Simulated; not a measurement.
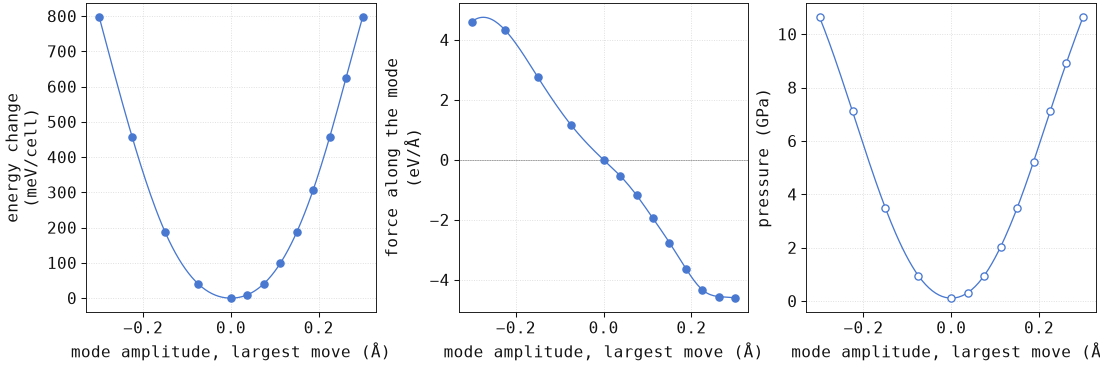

**Figure.** Energy change, force along the mode and pressure against mode amplitude for Mo, space group Im-3m (No. 229).

The points at mode amplitude −0.225, −0.075, 0.15 and 0.3 follow from computed ones by symmetry.

The energy rises on both sides of the starting structure, which is therefore the lowest of these points. The energy change is 796.7 meV/cell at mode amplitude −0.3000 Å and 796.7 meV/cell at 0.3000 Å; the lowest computed point is at mode amplitude 0.0000 Å (0.0 meV/cell). The force along the mode falls from 4.61 eV/Å at mode amplitude −0.3000 Å to −4.61 eV/Å at 0.3000 Å, and changes sign near 0.000 Å. The pressure goes from 10.6 GPa at mode amplitude −0.3000 Å to 10.6 GPa at 0.3000 Å, not monotonically, with a low of 0.1 GPa at 0.0000 Å. The phonon wavenumber is 133 cm⁻¹.

Method: a normal mode of the cell frozen into a crystal at growing amplitude, by plane-wave density functional theory with PAW datasets, free energies less that of the undisturbed cell, pressure positive in compression; scalar-relativistic. Level: PBE, no spin polarisation.

- wave cutoff: 420 eV
- k mesh: 24×24×14
- occupations: Gaussian
- smearing width: 0.15 eV
- k shift: (0, 0, 0) (mesh steps)
- start: relaxed

The given structure:
```
CELL_PARAMETERS angstrom
-1.58022 1.58022 1.58022
1.58022 -1.58022 1.58022
3.16044 3.16044 0.00000
ATOMIC_POSITIONS crystal
Mo 0.00000 0.00000 0.00000
Mo 0.50000 0.50000 0.50000
```

Displacement pattern for amplitude 1 (x, y, z for each atom, in the order of the cell):
```tsv
atom	x	y	z
Mo1	0.00	0.00	1.00
Mo2	0.00	0.00	-1.00
```

Time and hardware: 9 of the runs behind this (PBE single point; inputs of 2 atoms) needed 16 to 22 s of wall time each (median 17 s), on 2 threads of Arm Neoverse V1. Launch command: `dft run input.yaml --threads 2 --pin off --max-ram 5120MiB --backend cpu --events-out ev --progress --plain --runs-dir out`. The hosts were shared, so the times are rough. The program was a development build.
